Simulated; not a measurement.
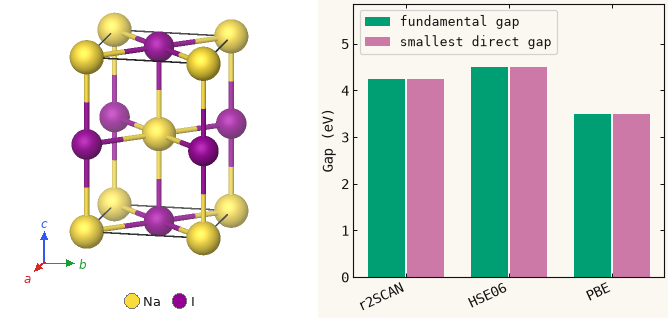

Gaps of NaI, space group I4/mmm (No. 139), 2 atoms in the cell, uniaxial (z) strain +5.7%, at several levels of theory on one cell (plane waves and PAW; edges over the mesh and the special points).

How does the gap depend on the level, and does its kind change?

Answer. In rising order: PBE 3.49 eV, r2SCAN 4.26 eV and HSE06 4.51 eV. It is direct at every level.

Time and hardware: 3 timed runs behind this (inputs of 2 atoms) took 1.6 to 44 s of wall time each, on 4 threads of Arm Neoverse V1. The hosts were shared with other jobs. The program was a development build.
